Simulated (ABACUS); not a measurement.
# Geometry relaxation, with input and output: FeSi₂ (part 3 of 3)

The same run, continued: FeSi₂ (P4/mmm, 3 atoms in the cell); Kohn-Sham DFT of a periodic cell, PBEsol, GBRV ultrasoft 1.5 PBE, spin-polarised (ABACUS 3.10.1); cutoff 544.23 eV, 8×8×4 k-mesh, fermi-dirac of 0.05 eV, collinear spins. The structure derives from an entry of the Crystallography Open Database.

Geometry of the input (Å; fractional positions):
```
2.6840  0.0000  0.0000
0.0000  2.6840  0.0000
0.0000  0.0000  5.1280
Fe 0.0000  0.0000  0.0000
Si 0.5000  0.5000  0.7300
Si 0.5000  0.5000  0.2700
```

Standard output:
```
ABACUS v3.10.1

               Atomic-orbital Based Ab-initio Computation at UStc

 dft_functional readin is: pbesol
 dft_functional in pseudopot file is: PBE
 Please make sure this is what you need
 dft_functional readin is: pbesol
 dft_functional in pseudopot file is: PBE
 Please make sure this is what you need

%%%%%%%%%%%%%%%%%%%%%%%%%%%%%%%%%%%%%%%%%%%%%%%%%%%%%%%%%%%%%%%%%%%%%%%%%%%%%%%%%%%%%%%%%%%%%%%%%%%%%%%%%
 Warning: the number of valence electrons in pseudopotential > 8 for Fe: [Ar] 3d6 4s2
 Pseudopotentials with additional electrons can yield (more) accurate outcomes, but may be less efficient.
 If you're confident that your chosen pseudopotential is appropriate, you can safely ignore this warning.
%%%%%%%%%%%%%%%%%%%%%%%%%%%%%%%%%%%%%%%%%%%%%%%%%%%%%%%%%%%%%%%%%%%%%%%%%%%%%%%%%%%%%%%%%%%%%%%%%%%%%%%%%

 UNIFORM GRID DIM        : 24 * 24 * 40
 UNIFORM GRID DIM(BIG)   : 30 * 30 * 60
 UNIFORM GRID DIM(DENSE) : 30 * 30 * 60
 ---------------------------------------------------------
 Self-consistent calculations for electrons
 ---------------------------------------------------------
 SPIN    KPOINTS         PROCESSORS  THREADS
 2       90              4           4
 ---------------------------------------------------------
 Use plane wave basis
 ---------------------------------------------------------
 ELEMENT NATOM       XC
 Fe      1
 Si      2
 ---------------------------------------------------------
 Initial plane wave basis and FFT box
 ---------------------------------------------------------
 -------------------------------------------
 SELF-CONSISTENT :
 -------------------------------------------
 START CHARGE      : atomic
 ITER      TMAG       AMAG        ETOT/eV          EDIFF/eV         DRHO
 DA1      1.26e+00   1.71e+00  -3.65967357e+03   0.00000000e+00   9.0734e-01
 DA2      2.90e-01   5.14e-01  -3.65926121e+03   4.12353368e-01   2.6493e+00
 DA3      1.42e-01   3.87e-01  -3.66330009e+03  -4.03887262e+00   1.7905e-01
 DA4     -2.68e-02   5.97e-02  -3.66355272e+03  -2.52631113e-01   6.5925e-03
 DA5     -4.49e-02   6.43e-02  -3.66356505e+03  -1.23297283e-02   1.4953e-03
 DA6     -2.22e-02   3.02e-02  -3.66356655e+03  -1.50129414e-03   1.1396e-04
 DA7     -1.32e-02   2.01e-02  -3.66356690e+03  -3.55706104e-04   1.7397e-05
 DA8     -1.17e-02   1.66e-02  -3.66356692e+03  -1.55268382e-05   2.9574e-06
 DA9     -7.72e-03   1.06e-02  -3.66356694e+03  -1.75786559e-05   2.7284e-07
 DA10    -5.85e-03   8.13e-03  -3.66356694e+03  -2.17321503e-06   7.1986e-08
 DA11    -3.98e-03   5.58e-03  -3.66356694e+03  -1.83846210e-06   3.1412e-08
 DA12    -2.79e-03   3.88e-03  -3.66356694e+03  -3.73670140e-07   1.2869e-08
 DA13    -1.50e-03   2.09e-03  -3.66356694e+03  -1.03050626e-06   4.6674e-09
----------------------------------------------------------------
 TOTAL-STRESS (KBAR)
----------------------------------------------------------------
        -0.8916908501         0.0000000000         0.0000000000
         0.0000000000        -0.8916908501        -0.0000000000
        -0.0000000000         0.0000000000         0.2468020210
----------------------------------------------------------------
 TOTAL-PRESSURE: -0.512193 KBAR
```

Trajectory as extended XYZ (Å, eV, eV/Å), 19 frames, from step=0 to step=18:
```
3
Lattice="2.6840 0.0000 0.0000 0.0000 2.6840 0.0000 0.0000 0.0000 5.1280" Properties=species:S:1:pos:R:3:forces:R:3 step=0 energy=-3663.56310 pressure_GPa=-1.25
Fe    0.0000    0.0000    0.0000    0.0000   0.0000   0.0000
Si    1.3420    1.3420    3.7434    0.0000   0.0000  -0.2690
Si    1.3420    1.3420    1.3846    0.0000   0.0000   0.2690
3
Lattice="2.6834 0.0000 0.0000 0.0000 2.6834 0.0000 0.0000 0.0000 5.1255" Properties=species:S:1:pos:R:3:forces:R:3 step=1 energy=-3663.56463 pressure_GPa=-1.18
Fe    0.0000    0.0000    0.0000    0.0000   0.0000   0.0000
Si    1.3417    1.3417    3.7389    0.0000   0.0000  -0.1891
Si    1.3417    1.3417    1.3866    0.0000   0.0000   0.1891
3
Lattice="2.6821 0.0000 0.0000 0.0000 2.6821 0.0000 0.0000 0.0000 5.1208" Properties=species:S:1:pos:R:3:forces:R:3 step=2 energy=-3663.56623 pressure_GPa=-0.94
Fe    0.0000    0.0000    0.0000    0.0000   0.0000   0.0000
Si    1.3410    1.3410    3.7309    0.0000   0.0000  -0.0514
Si    1.3410    1.3410    1.3899    0.0000   0.0000   0.0514
3
Lattice="2.6800 0.0000 0.0000 0.0000 2.6800 0.0000 0.0000 0.0000 5.1145" Properties=species:S:1:pos:R:3:forces:R:3 step=3 energy=-3663.56651 pressure_GPa=-0.56
Fe    0.0000    0.0000    0.0000    0.0000   0.0000   0.0000
Si    1.3400    1.3400    3.7215    0.0000   0.0000   0.0971
Si    1.3400    1.3400    1.3930    0.0000   0.0000  -0.0971
3
Lattice="2.6799 0.0000 0.0000 0.0000 2.6799 0.0000 0.0000 0.0000 5.1144" Properties=species:S:1:pos:R:3:forces:R:3 step=4 energy=-3663.56657 pressure_GPa=-0.53
Fe    0.0000    0.0000    0.0000    0.0000   0.0000   0.0000
Si    1.3399    1.3399    3.7217    0.0000   0.0000   0.0885
Si    1.3399    1.3399    1.3928    0.0000   0.0000  -0.0885
3
Lattice="2.6796 0.0000 0.0000 0.0000 2.6796 0.0000 0.0000 0.0000 5.1143" Properties=species:S:1:pos:R:3:forces:R:3 step=5 energy=-3663.56667 pressure_GPa=-0.47
Fe    0.0000    0.0000    0.0000    0.0000   0.0000   0.0000
Si    1.3398    1.3398    3.7220    0.0000   0.0000   0.0722
Si    1.3398    1.3398    1.3922    0.0000   0.0000  -0.0722
3
Lattice="2.6793 0.0000 0.0000 0.0000 2.6793 0.0000 0.0000 0.0000 5.1141" Properties=species:S:1:pos:R:3:forces:R:3 step=6 energy=-3663.56679 pressure_GPa=-0.39
Fe    0.0000    0.0000    0.0000    0.0000   0.0000   0.0000
Si    1.3396    1.3396    3.7225    0.0000   0.0000   0.0494
Si    1.3396    1.3396    1.3916    0.0000   0.0000  -0.0494
3
Lattice="2.6788 0.0000 0.0000 0.0000 2.6788 0.0000 0.0000 0.0000 5.1138" Properties=species:S:1:pos:R:3:forces:R:3 step=7 energy=-3663.56688 pressure_GPa=-0.29
Fe    0.0000    0.0000    0.0000    0.0000   0.0000   0.0000
Si    1.3394    1.3394    3.7231    0.0000   0.0000   0.0223
Si    1.3394    1.3394    1.3907    0.0000   0.0000  -0.0223
3
Lattice="2.6783 0.0000 0.0000 0.0000 2.6783 0.0000 0.0000 0.0000 5.1135" Properties=species:S:1:pos:R:3:forces:R:3 step=8 energy=-3663.56692 pressure_GPa=-0.17
Fe    0.0000    0.0000    0.0000    0.0000   0.0000   0.0000
Si    1.3392    1.3392    3.7236    0.0000   0.0000  -0.0063
Si    1.3392    1.3392    1.3898    0.0000   0.0000   0.0063
3
Lattice="2.6777 0.0000 0.0000 0.0000 2.6777 0.0000 0.0000 0.0000 5.1131" Properties=species:S:1:pos:R:3:forces:R:3 step=9 energy=-3663.56691 pressure_GPa=-0.04
Fe    0.0000    0.0000    0.0000    0.0000   0.0000   0.0000
Si    1.3389    1.3389    3.7240    0.0000   0.0000  -0.0311
Si    1.3389    1.3389    1.3891    0.0000   0.0000   0.0311
3
Lattice="2.6777 0.0000 0.0000 0.0000 2.6777 0.0000 0.0000 0.0000 5.1131" Properties=species:S:1:pos:R:3:forces:R:3 step=10 energy=-3663.56691 pressure_GPa=-0.04
Fe    0.0000    0.0000    0.0000    0.0000   0.0000   0.0000
Si    1.3389    1.3389    3.7240    0.0000   0.0000  -0.0305
Si    1.3389    1.3389    1.3891    0.0000   0.0000   0.0305
3
Lattice="2.6777 0.0000 0.0000 0.0000 2.6777 0.0000 0.0000 0.0000 5.1131" Properties=species:S:1:pos:R:3:forces:R:3 step=11 energy=-3663.56691 pressure_GPa=-0.04
Fe    0.0000    0.0000    0.0000    0.0000   0.0000   0.0000
Si    1.3389    1.3389    3.7240    0.0000   0.0000  -0.0292
Si    1.3389    1.3389    1.3891    0.0000   0.0000   0.0292
3
Lattice="2.6777 0.0000 0.0000 0.0000 2.6777 0.0000 0.0000 0.0000 5.1131" Properties=species:S:1:pos:R:3:forces:R:3 step=12 energy=-3663.56692 pressure_GPa=-0.04
Fe    0.0000    0.0000    0.0000    0.0000   0.0000   0.0000
Si    1.3389    1.3389    3.7239    0.0000   0.0000  -0.0275
Si    1.3389    1.3389    1.3892    0.0000   0.0000   0.0275
3
Lattice="2.6777 0.0000 0.0000 0.0000 2.6777 0.0000 0.0000 0.0000 5.1131" Properties=species:S:1:pos:R:3:forces:R:3 step=13 energy=-3663.56692 pressure_GPa=-0.05
Fe    0.0000    0.0000    0.0000    0.0000   0.0000   0.0000
Si    1.3388    1.3388    3.7239    0.0000   0.0000  -0.0251
Si    1.3388    1.3388    1.3893    0.0000   0.0000   0.0251
3
Lattice="2.6777 0.0000 0.0000 0.0000 2.6777 0.0000 0.0000 0.0000 5.1131" Properties=species:S:1:pos:R:3:forces:R:3 step=14 energy=-3663.56693 pressure_GPa=-0.05
Fe    0.0000    0.0000    0.0000    0.0000   0.0000   0.0000
Si    1.3388    1.3388    3.7238    0.0000   0.0000  -0.0223
Si    1.3388    1.3388    1.3894    0.0000   0.0000   0.0223
3
Lattice="2.6777 0.0000 0.0000 0.0000 2.6777 0.0000 0.0000 0.0000 5.1131" Properties=species:S:1:pos:R:3:forces:R:3 step=15 energy=-3663.56693 pressure_GPa=-0.05
Fe    0.0000    0.0000    0.0000    0.0000   0.0000   0.0000
Si    1.3388    1.3388    3.7237    0.0000   0.0000  -0.0191
Si    1.3388    1.3388    1.3895    0.0000   0.0000   0.0191
3
Lattice="2.6776 0.0000 0.0000 0.0000 2.6776 0.0000 0.0000 0.0000 5.1131" Properties=species:S:1:pos:R:3:forces:R:3 step=16 energy=-3663.56693 pressure_GPa=-0.05
Fe    0.0000    0.0000    0.0000    0.0000   0.0000   0.0000
Si    1.3388    1.3388    3.7236    0.0000   0.0000  -0.0155
Si    1.3388    1.3388    1.3896    0.0000   0.0000   0.0155
3
Lattice="2.6776 0.0000 0.0000 0.0000 2.6776 0.0000 0.0000 0.0000 5.1132" Properties=species:S:1:pos:R:3:forces:R:3 step=17 energy=-3663.56694 pressure_GPa=-0.05
Fe    0.0000    0.0000    0.0000    0.0000   0.0000   0.0000
Si    1.3388    1.3388    3.7234    0.0000   0.0000  -0.0112
Si    1.3388    1.3388    1.3897    0.0000   0.0000   0.0112
3
Lattice="2.6776 0.0000 0.0000 0.0000 2.6776 0.0000 0.0000 0.0000 5.1132" Properties=species:S:1:pos:R:3:forces:R:3 step=18 energy=-3663.56694 pressure_GPa=-0.05
Fe    0.0000    0.0000    0.0000    0.0000   0.0000   0.0000
Si    1.3388    1.3388    3.7233    0.0000   0.0000  -0.0063
Si    1.3388    1.3388    1.3899    0.0000   0.0000   0.0063
```

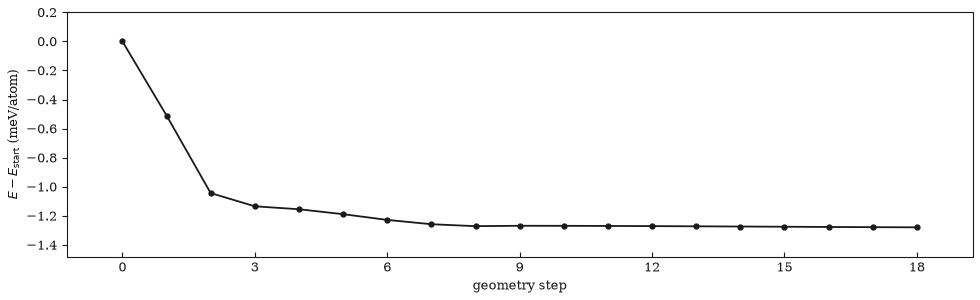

Fig. 1: Progress of the relaxation, step by step (steps are counted from 0). The largest moves relative to the cell, 0.009 Å, are those of Si2 and Si3. Fe stays in place. The volume changes by −0.8 %, with a = b 2.684 → 2.678 Å (−0.2 %), c 5.128 → 5.113 Å (−0.3 %). Distances before and after: Si2–Si3 2.359 → 2.333 Å. The space group stays P4/mmm (No. 123). After 18 geometry steps the energy has fallen by 1.3 meV per atom. The largest force component goes from 0.27 to 0.0063 eV/Å. Pressure: −1.25 GPa at the start and −0.05 GPa at the end. (Atoms are counted from 1 in the order of the input.)

Summary:

- outcome: converged
- space group (tolerance 0.01 Å): P4/mmm (123)
- electrons treated: 24
- free energy: −3663.5669 eV
- Fermi energy: 14.241 eV
- gap on the k-point mesh: none (metallic)
- net moment of the cell: 0.00 μB
- integrated absolute moment: 0.00 μB
- pressure: −0.05 GPa
- final volume: 36.66 Å³
- largest force (length of the vector) at the end: 0.006 eV/Å
- final cell: a = 2.678 Å, b = 2.678 Å, c = 5.113 Å, α = 90.00°, β = 90.00°, γ = 90.00°
- hardware: 4 threads of Intel Xeon (Sapphire Rapids), 16 GiB of memory available, shared host
